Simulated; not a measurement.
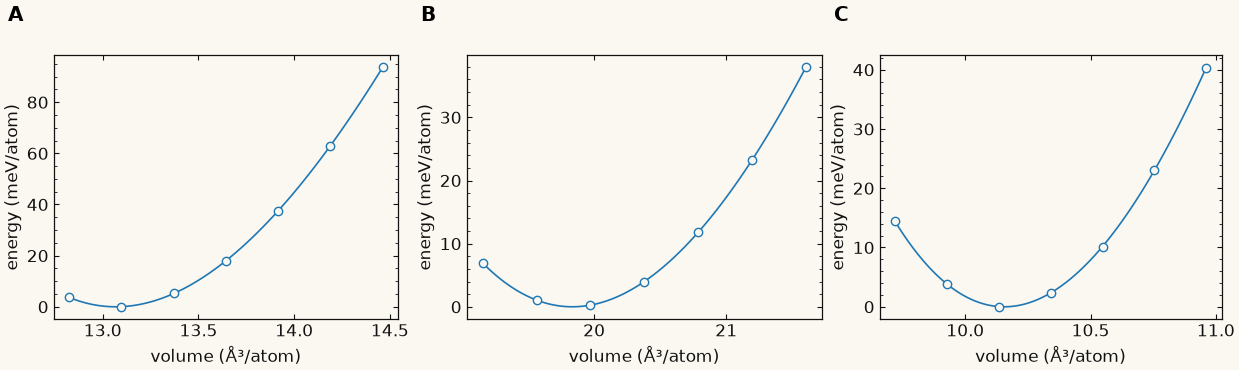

Each panel shows the energy against volume for one of these solids: AlGaP₂, P-4m2 (No. 115); CuPt, R-3m (No. 166); SiC, P6_3mc (No. 186).

Computed with an electronic-structure code: all-electron LAPW DFT, no spin polarisation; energies at scaled volumes of the given cell, shape and fractions fixed, counted from the fit's minimum, third-order Birch-Murnaghan fit. Level: LDA.

**Match the panels to the solids.**

A is CuPt (energy from 0.05 meV/atom to 93.62 meV/atom, V0 13.07 Å³/atom, B0 249 GPa); B is AlGaP₂ (energy from 0.26 meV/atom to 37.91 meV/atom, V0 19.84 Å³/atom, B0 89.8 GPa); C is SiC (energy from 0.03 meV/atom to 40.37 meV/atom, V0 10.16 Å³/atom, B0 230 GPa).

For AlGaP₂, limits of the calculation: the atomic fractions, and in a volume scan the shape, are frozen while scaling, which makes layered, chain and framework solids too stiff.

For CuPt, limits of the calculation: spin-orbit coupling left out, heavy elements; the atomic fractions, and in a volume scan the shape, are frozen while scaling, which makes layered, chain and framework solids too stiff.

For SiC, limits of the calculation: the atomic fractions, and in a volume scan the shape, are frozen while scaling, which makes layered, chain and framework solids too stiff.

Time and hardware: 3 timed runs behind this (LDA equation of state; inputs of 2 to 4 atoms) took 23 s to 6.9 min of wall time each, on 1 to 2 threads of various AMD EPYC, Arm Neoverse and Intel Xeon processors. The hosts were shared, and the program was a development build.
